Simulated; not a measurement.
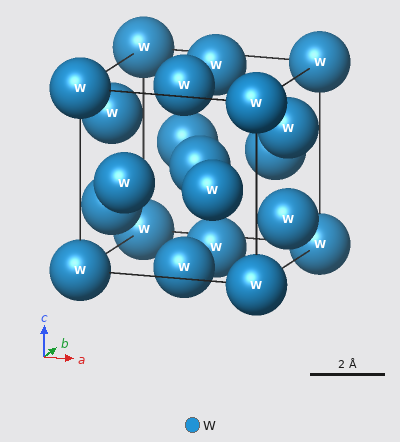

The structure as given in the input (spheres-only view of the cell of the calculation, seen slightly off an axis). An atom can appear more than once, as a periodic image.

# Geometry relaxation, with input and output: W (part 1 of 2)

System: W (Pm-3n, 8 atoms in the cell).
Method: DFT r2SCAN, scalar-relativistic, plane waves, PAW, no spin polarisation.

The structure derives from an entry of the Crystallography Open Database.

### Log
```
Engine: dft, x86_64-unknown-linux-gnu
Pseudopotentials: kind: paw
Pseudopotential: W, paw, valence charge 14, recommended cutoff 500 eV (meta_gga), W.paw
Functional definition: r2SCAN
  parameter k0 = 0.174
  parameter k1 = 0.065
  parameter a1 = 4.9479
  exchange = r2scan_x(k0 = k0, k1 = k1, a1 = a1)
  correlation = r2scan_c
Crystal: 8 atoms, lattice volume = 131.329 Å³
Basis set: ecut = 500 eV, 3287 PW (Γ), exchange–correlation on 160×160×160 points (64 copies of the dense FFT grid, shifted against one another)
Bands: 68, of which v1, the nominal top of the filled ones, is band 56 counted from 1 (55 counted from 0)
Symmetry: 48 space group operations
Space group: Pm-3n (ITA 223), of the structure as read, at distance tolerance 5.1e-5 Å
k-points: 35 of 512
Non-local potential: W, projectors of the file, l = 0: 3, l = 1: 2, l = 2: 2, l = 3: 1
PAW form: soft (Blöchl's): semilocal exchange-correlation on the pseudo side does not see the compensation charge
PAW frozen core: W, regenerated for the run's functional (the file was generated under x = pbe(κ = 0.804, μ = 0.2195149727645171), c = pbe(β = 0.06672455060314922))
PAW one-centre angular grid: W, 590 points (default); XC on 160 Gauss nodes
Initial density: superposition of atomic densities (neutral atoms: chi_scale 0, normalization atom), corrected by the library's trained network
Initial wavefunctions: pseudopotential atomic-orbital guess
Functional: x = r2scan, c = r2scan; τ floored in thin density (d = 2e-4 eV/Å³)
SCF iter   1: F=—  HF=-83177.354803 eV  |F-HF|=—  |Δ(HF+E_count)|=         —  Δρ=7.59e-3  dr2=2.96e-2  dr2_τ=3.68e-1  ethr=1.77e-3  ⟨swp⟩=4.4  Hψ=8846  notcnv=0
preconditioner: auto → Resta (q_TF=auto, 2.657 Å⁻¹)  ε∞=19.1  [insulator: Δε(μ)=0.108 eV  Ē_g=5.270 eV  σ=0.100 eV  W_gap=0.54  n_scr=32 (ndim 8)  ℏωp=22.4 eV  f_vac=0.000  D(μ)=1.91/eV (n_scr^D=6)  ε∞_Penn≈19.1]
SCF iter   2: F=—  HF=-83177.478515 eV  |F-HF|=—  |Δ(HF+E_count)|=   1.24e-1  Δρ=5.01e-3  dr2=1.03e-2  dr2_τ=1.64e-3  ethr=2.64e-5  ⟨swp⟩=2.8  Hψ=4744  notcnv=0  defer=2
preconditioner: auto → Kerker (q_TF=auto, 2.657 Å⁻¹)  [metal: Δε(μ)=0.085 eV  Ē_g=5.276 eV  σ=0.100 eV  W_gap=0.45  n_scr=32 (ndim 8)  ℏωp=22.4 eV  f_vac=0.000  D(μ)=1.95/eV (n_scr^D=6)]
SCF iter   3: F=—  HF=-83177.486210 eV  |F-HF|=—  |Δ(HF+E_count)|=   7.70e-3  Δρ=6.37e-4  dr2=5.43e-4  dr2_τ=3.40e-4  ethr=9.24e-6  ⟨swp⟩=2.0  Hψ=3059  notcnv=0  defer=2
SCF iter   4: F=—  HF=-83177.486336 eV  |F-HF|=—  |Δ(HF+E_count)|=   1.26e-4  Δρ=2.28e-4  dr2=5.58e-5  dr2_τ=1.05e-5  ethr=4.85e-7  ⟨swp⟩=2.0  Hψ=3062  notcnv=0  defer=2
SCF iter   5: F=—  HF=-83177.486334 eV  |F-HF|=—  |Δ(HF+E_count)|=   2.15e-6  Δρ=7.04e-5  dr2=4.21e-6  dr2_τ=1.03e-6  ethr=4.98e-8  ⟨swp⟩=2.0  Hψ=3013  notcnv=0  defer=2
SCF iter   6: F=—  HF=-83177.486337 eV  |F-HF|=—  |Δ(HF+E_count)|=   2.43e-6  Δρ=2.19e-5  dr2=3.48e-7  dr2_τ=4.20e-8  ethr=3.76e-9  ⟨swp⟩=2.2  Hψ=3277  notcnv=0  defer=2
SCF iter   7: F=-83177.486337 eV  HF=-83177.486337 eV  |F-HF|=2.15e-9  |Δ(HF+E_count)|=   1.82e-7  Δρ=5.29e-6  dr2=2.68e-8  dr2_τ=1.41e-9  ethr=8.93e-11  ⟨swp⟩=14.1  Hψ=15865  notcnv=0
SCF 1 converged in 7 iterations: F = -83177.486337 eV  dr2 = 2.68e-8
  greatest PAW one-centre occupation: 0.999 electrons in one spin orbital (limit 2), on the W atom at site 5 (counted from 0), in its partial waves of l = 0
relax step   1: F+E_penalty+E_count = -83177.48633685 eV  Δ(F+E_penalty+E_count) = +0.000e0 eV  max|allowed force component| = 2.284e-17 eV/Å  Δτ_max = 0.0000 Å  P = -5.374 GPa  Ω = 131.329 Å³  (7 SCF iters, dr2 threshold 1.00e-7 eV, accepted)
Crystal: 8 atoms, lattice volume = 121.228 Å³
Basis set: ecut = 500 eV, 3071 PW (Γ), exchange–correlation on 160×160×160 points (64 copies of the dense FFT grid, shifted against one another)
Initial density: handed on by an earlier stage of this run
Initial wavefunctions: those handed on with the density
iter 1 solved again at ethr=1.16e-5 eV; its pass at ethr=3.10e-3 eV (dr2=1.30e-2 eV) is discarded
SCF iter   1: F=—  HF=-83176.160100 eV  |F-HF|=—  |Δ(HF+E_count)|=         —  Δρ=3.25e-3  dr2=1.14e-2  dr2_τ=1.01e0  ethr=1.16e-5  ⟨swp⟩=2.0  Hψ=13013  notcnv=0
preconditioner: auto → Kerker (q_TF=auto, 2.693 Å⁻¹)  [metal: Δε(μ)=0.072 eV  Ē_g=5.709 eV  σ=0.100 eV  W_gap=0.38  n_scr=32 (ndim 8)  ℏωp=23.4 eV  f_vac=0.000  D(μ)=1.95/eV (n_scr^D=6)]
SCF iter   2: F=—  HF=-83177.012053 eV  |F-HF|=—  |Δ(HF+E_count)|=   8.52e-1  Δρ=2.26e-3  dr2=2.46e-3  dr2_τ=9.21e-4  ethr=1.02e-5  ⟨swp⟩=3.0  Hψ=5406  notcnv=0
SCF iter   3: F=—  HF=-83177.015630 eV  |F-HF|=—  |Δ(HF+E_count)|=   3.58e-3  Δρ=8.86e-4  dr2=4.22e-4  dr2_τ=1.68e-4  ethr=2.20e-6  ⟨swp⟩=3.0  Hψ=4416  notcnv=0
SCF iter   4: F=—  HF=-83177.015918 eV  |F-HF|=—  |Δ(HF+E_count)|=   2.88e-4  Δρ=1.27e-4  dr2=1.99e-5  dr2_τ=5.01e-6  ethr=3.77e-7  ⟨swp⟩=2.0  Hψ=3222  notcnv=0
SCF iter   5: F=—  HF=-83177.015918 eV  |F-HF|=—  |Δ(HF+E_count)|=   3.74e-7  Δρ=5.49e-5  dr2=2.97e-6  dr2_τ=9.75e-7  ethr=1.77e-8  ⟨swp⟩=2.0  Hψ=3195  notcnv=0
SCF iter   6: F=-83177.015919 eV  HF=-83177.015919 eV  |F-HF|=6.06e-8  |Δ(HF+E_count)|=   1.66e-6  Δρ=1.48e-5  dr2=1.50e-7  dr2_τ=1.76e-8  ethr=7.14e-10  ⟨swp⟩=12.0  Hψ=17706  notcnv=0
SCF 2 converged in 6 iterations: F = -83177.015919 eV  dr2 = 1.50e-7
  greatest PAW one-centre occupation: 0.999 electrons in one spin orbital (limit 2), on the W atom at site 7 (counted from 0), in its partial waves of l = 0
relax step   2: F+E_penalty+E_count = -83177.01591925 eV  Δ(F+E_penalty+E_count) = +4.704e-1 eV  max|allowed force component| = 3.441e-17 eV/Å  Δτ_max = 0.0000 Å  P = +22.376 GPa  Ω = 121.228 Å³  energy of the carried Pulay correction = +5.760e-3 eV  (6 SCF iters, dr2 threshold 8.00e-7 eV, rejected (line search))
Crystal: 8 atoms, lattice volume = 129.244 Å³
Basis set: ecut = 500 eV, 3239 PW (Γ), exchange–correlation on 160×160×160 points (64 copies of the dense FFT grid, shifted against one another)
iter 1 solved again at ethr=6.87e-6 eV; its pass at ethr=3.10e-3 eV (dr2=7.69e-3 eV) is discarded
SCF iter   1: F=—  HF=-83176.802495 eV  |F-HF|=—  |Δ(HF+E_count)|=         —  Δρ=2.42e-3  dr2=7.62e-3  dr2_τ=6.93e-1  ethr=6.87e-6  ⟨swp⟩=1.3  Hψ=13162  notcnv=0
preconditioner: auto → Resta (q_TF=auto, 2.664 Å⁻¹)  ε∞=18.9  [insulator: Δε(μ)=0.097 eV  Ē_g=5.352 eV  σ=0.100 eV  W_gap=0.50  n_scr=32 (ndim 8)  ℏωp=22.6 eV  f_vac=0.000  D(μ)=1.89/eV (n_scr^D=6)  ε∞_Penn≈18.9]
SCF iter   2: F=—  HF=-83177.524249 eV  |F-HF|=—  |Δ(HF+E_count)|=   7.22e-1  Δρ=1.97e-3  dr2=2.39e-3  dr2_τ=7.11e-4  ethr=6.80e-6  ⟨swp⟩=3.0  Hψ=5086  notcnv=0
SCF iter   3: F=—  HF=-83177.525925 eV  |F-HF|=—  |Δ(HF+E_count)|=   1.68e-3  Δρ=9.48e-4  dr2=5.18e-4  dr2_τ=1.10e-4  ethr=2.14e-6  ⟨swp⟩=2.0  Hψ=3216  notcnv=0
SCF iter   4: F=—  HF=-83177.526406 eV  |F-HF|=—  |Δ(HF+E_count)|=   4.81e-4  Δρ=1.37e-4  dr2=2.49e-5  dr2_τ=8.09e-6  ethr=4.62e-7  ⟨swp⟩=2.0  Hψ=4343  notcnv=0
SCF iter   5: F=—  HF=-83177.526422 eV  |F-HF|=—  |Δ(HF+E_count)|=   1.58e-5  Δρ=7.12e-5  dr2=3.50e-6  dr2_τ=1.68e-6  ethr=2.22e-8  ⟨swp⟩=2.0  Hψ=4132  notcnv=0
SCF iter   6: F=—  HF=-83177.526418 eV  |F-HF|=—  |Δ(HF+E_count)|=   4.04e-6  Δρ=1.70e-5  dr2=1.70e-7  dr2_τ=3.43e-8  ethr=3.12e-9  ⟨swp⟩=2.0  Hψ=3221  notcnv=0
SCF iter   7: F=—  HF=-83177.526418 eV  |F-HF|=—  |Δ(HF+E_count)|=   1.09e-7  Δρ=3.19e-6  dr2=5.03e-9  dr2_τ=5.01e-10  ethr=1.52e-10  ⟨swp⟩=3.0  Hψ=4561  notcnv=0
SCF iter   8: F=—  HF=-83177.526418 eV  |F-HF|=—  |Δ(HF+E_count)|=   4.93e-9  Δρ=1.11e-6  dr2=6.33e-10  dr2_τ=2.35e-10  ethr=4.49e-12  ⟨swp⟩=2.1  Hψ=3370  notcnv=0
SCF iter   9: F=-83177.526418 eV  HF=-83177.526418 eV  |F-HF|=1.16e-10  |Δ(HF+E_count)|=  5.24e-10  Δρ=2.92e-7  dr2=4.54e-11  dr2_τ=8.97e-12  ethr=1.00e-12  ⟨swp⟩=7.2  Hψ=10946  notcnv=0
SCF 3 converged in 9 iterations: F = -83177.526418 eV  dr2 = 4.54e-11
relax step   3: F+E_penalty+E_count = -83177.52641794 eV  Δ(F+E_penalty+E_count) = -4.008e-2 eV  max|allowed force component| = 3.209e-17 eV/Å  Δτ_max = 0.0000 Å  P = -0.540 GPa  Ω = 129.244 Å³  energy of the carried Pulay correction = +1.152e-3 eV  (9 SCF iters, accepted)
Crystal: 8 atoms, lattice volume = 129.020 Å³
iter 1 solved again at ethr=6.47e-9 eV; its pass at ethr=3.10e-3 eV (dr2=7.24e-6 eV) is discarded
SCF iter   1: F=—  HF=-83177.526431 eV  |F-HF|=—  |Δ(HF+E_count)|=         —  Δρ=6.56e-5  dr2=5.45e-6  dr2_τ=4.84e-4  ethr=6.47e-9  ⟨swp⟩=3.4  Hψ=12506  notcnv=0
preconditioner: auto → Resta (q_TF=auto, 2.665 Å⁻¹)  ε∞=18.7  [insulator: Δε(μ)=0.107 eV  Ē_g=5.377 eV  σ=0.100 eV  W_gap=0.53  n_scr=32 (ndim 8)  ℏωp=22.6 eV  f_vac=0.000  D(μ)=1.86/eV (n_scr^D=6)  ε∞_Penn≈18.7]
SCF iter   2: F=—  HF=-83177.526917 eV  |F-HF|=—  |Δ(HF+E_count)|=   4.85e-4  Δρ=5.00e-5  dr2=1.34e-6  dr2_τ=4.72e-7  ethr=4.87e-9  ⟨swp⟩=3.0  Hψ=4855  notcnv=0
SCF iter   3: F=-83177.526918 eV  HF=-83177.526918 eV  |F-HF|=3.10e-7  |Δ(HF+E_count)|=   1.47e-6  Δρ=2.60e-5  dr2=3.55e-7  dr2_τ=7.66e-8  ethr=6.51e-10  ⟨swp⟩=10.6  Hψ=16190  notcnv=0
SCF 4 converged in 3 iterations: F = -83177.526918 eV  dr2 = 3.55e-7
relax step   4: F+E_penalty+E_count = -83177.52691835 eV  Δ(F+E_penalty+E_count) = -5.004e-4 eV  max|allowed force component| = 4.337e-17 eV/Å  Δτ_max = 0.0000 Å  P = +0.005 GPa  Ω = 129.020 Å³  energy of the carried Pulay correction = +1.277e-3 eV  (3 SCF iters, dr2 threshold 7.30e-7 eV, accepted)
Initial wavefunctions: pseudopotential atomic-orbital guess (no wavefunctions were taken with the density)
iter 1 solved again at ethr=4.11e-9 eV; its pass at ethr=3.10e-3 eV (dr2=4.61e-6 eV) is discarded
SCF iter   1: F=—  HF=-83177.525710 eV  |F-HF|=—  |Δ(HF+E_count)|=         —  Δρ=5.33e-5  dr2=6.38e-7  dr2_τ=5.92e-6  ethr=4.11e-9  ⟨swp⟩=4.0  Hψ=16686  notcnv=0
preconditioner: auto → Resta (q_TF=auto, 2.665 Å⁻¹)  ε∞=18.7  [insulator: Δε(μ)=0.106 eV  Ē_g=5.377 eV  σ=0.100 eV  W_gap=0.53  n_scr=32 (ndim 8)  ℏωp=22.6 eV  f_vac=0.000  D(μ)=1.86/eV (n_scr^D=6)  ε∞_Penn≈18.7]
SCF iter   2: F=—  HF=-83177.525710 eV  |F-HF|=—  |Δ(HF+E_count)|=   8.43e-7  Δρ=2.91e-5  dr2=2.07e-7  dr2_τ=1.89e-7  ethr=5.70e-10  ⟨swp⟩=2.7  Hψ=4119  notcnv=0
SCF iter   3: F=—  HF=-83177.525711 eV  |F-HF|=—  |Δ(HF+E_count)|=   3.27e-7  Δρ=3.02e-6  dr2=1.25e-8  dr2_τ=2.71e-9  ethr=1.85e-10  ⟨swp⟩=2.0  Hψ=3963  notcnv=0
SCF iter   4: F=—  HF=-83177.525711 eV  |F-HF|=—  |Δ(HF+E_count)|=   3.54e-9  Δρ=1.24e-6  dr2=1.76e-9  dr2_τ=5.72e-10  ethr=1.11e-11  ⟨swp⟩=2.0  Hψ=3219  notcnv=0
SCF iter   5: F=-83177.525711 eV  HF=-83177.525711 eV  |F-HF|=0.00e0  |Δ(HF+E_count)|=  3.06e-10  Δρ=3.54e-7  dr2=7.43e-11  dr2_τ=1.01e-11  ethr=1.00e-12  ⟨swp⟩=5.7  Hψ=12416  notcnv=0
SCF 5 converged in 5 iterations: F = -83177.525711 eV  dr2 = 7.43e-11
relax step   5: F+E_penalty+E_count = -83177.52571082 eV  Δ(F+E_penalty+E_count) = +1.208e-3 eV  max|allowed force component| = 4.084e-17 eV/Å  Δτ_max = 0.0000 Å  P = -0.002 GPa  Ω = 129.020 Å³  stress off target by 2.45e-3 GPa  SCF on the basis re-selected at this cell (its energy is not comparable with the rows above)  (5 SCF iters)
```

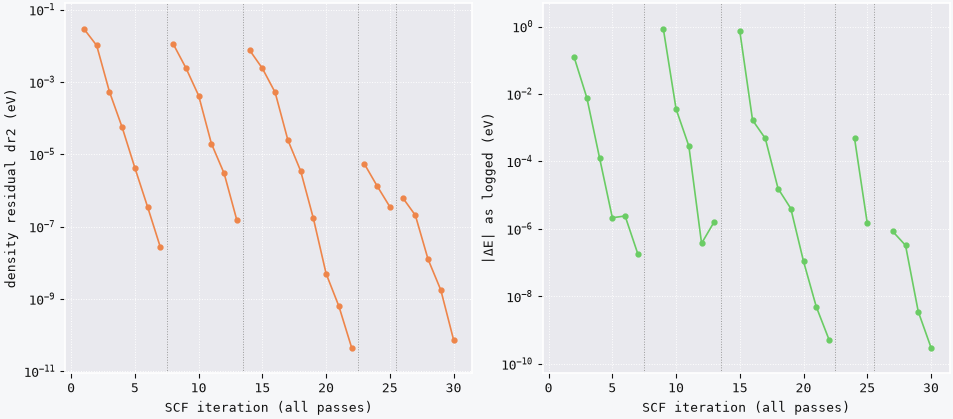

Convergence of the self-consistent field: density residual dr2 and size of the energy change against the SCF iteration. The dotted lines part the SCF passes of the relaxation: geometry steps, rejected trials and re-solves on a re-selected basis. The 5 passes take 3 to 9 iterations each, 30 in all.

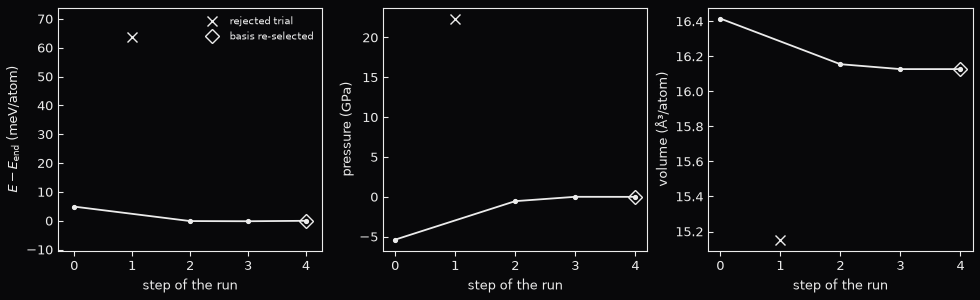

Progress of the relaxation, step by step (the first geometry is step 0 here and step 1 in the log).

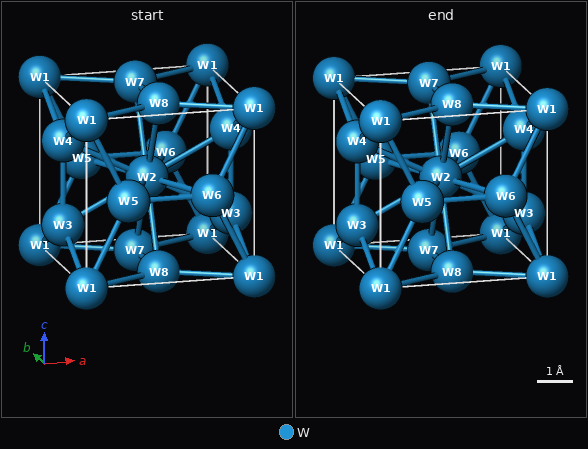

Before (left) and after (right) the relaxation, at one scale (ball-and-stick view of the cell of the calculation, seen slightly off an axis). Over 3 geometry steps the energy falls by 5.1 meV per atom. All forces vanish by symmetry, so only the cell relaxes. Pressure: −5.37 GPa at the start and 0.00 GPa at the end. The line search rejected the trial step at point 1 (counted from 0) and went back. The atoms keep their places relative to the cell (all moves are under 0.005 Å). The volume changes by −1.8 %, with a = b = c 5.083 → 5.053 Å (−0.6 %). Among the contacts that change: W1–W3 2.841 → 2.825 Å, W3–W4 2.542 → 2.527 Å. The space group stays Pm-3n (No. 223). A last SCF at the same geometry on a re-selected plane-wave basis shifts the energy by +0.2 meV per atom. (Atoms are counted from 1 in the order of the input.)

```
basis re-selected at this cell: Δ(F+E_penalty+E_count) = +1.208e-3 eV, ΔP = -0.007 GPa vs the last step (what re-selecting the basis moved, of the pressure what is left beyond the Pulay correction that the steps carried, after the strain that the cell walked since its last selection, with what the two solves' SCF thresholds leave and, on support functions, any second-order correction that the steps lacked; it is no measure of the basis error at this ecutwfc). This SCF's stress stands 2.45e-3 GPa from its target on what of the cell is left free (relax.cell.stress_tol is 5.00e-2 GPa) and its largest allowed force component is 4.08e-17 eV/Å (relax.f_tol is 5.00e-3 eV/Å): within both
SCF converged after 5 iterations
Free energy (F): -83177.525711 eV
Harris-Foulkes:  -83177.525711 eV  (|F-HF|=0.00e0)
Internal energy: -83177.516413 eV  (E = F + TS)
E sigma→0 (E₀):  -83177.521062 eV
Entropy (-TS):   -0.009298 eV (-1.162 meV/atom)
Fermi energy:    21.835038 eV
--- Per-component energies (eV) ---
  E_band       = -815.788230
  E_kinetic    = 3603.572925
  E_local      = -4952.099778  (includes V_loc(G=0)·N_el)
  E_nonlocal   = 9.361609
  E_hartree    = 1779.867054
  E_xc         = -1991.834140
  E_vxc        = -2078.442314  (∫ρ·V_xc dr)
  E_paw        = -68745.160105  (= ΣΔE_a)
  E_vpaw       = -1065.201178  (= ΣTr[D̂ρ^β])
  E_aug_tail   = -0.000402  (compensation charges beyond the density's cutoff)
  E_vtau       = 107.286544  (kinetic-family band-sum trace: ∫τ·v_τ [+ j·A + Jᵃ·Aᵃ] dr)
  E_ewald      = -12876.519985
  E_core_change = -4.703590  (= ΣΔE_core)
  E_smearing   = -0.009298  (= −TS)
  E_closure    = 0.000000  (closes the sum)
  Σ components = -83177.525711   (vs F -83177.525711, Δ=0.00e0)
```

A run of the r2SCAN cell relaxation behind this (8 atoms in its input) needed 5.7 min on 2 threads of Intel Xeon at 2.5 GHz (Skylake/Cascade Lake), with a peak memory of 0.87 GiB. The command was `dft run input.yaml --threads 2 --pin off --max-ram 5120MiB --backend cpu --events-out ev --progress --plain --runs-dir out`. The host was shared with other jobs. The program was a development build.
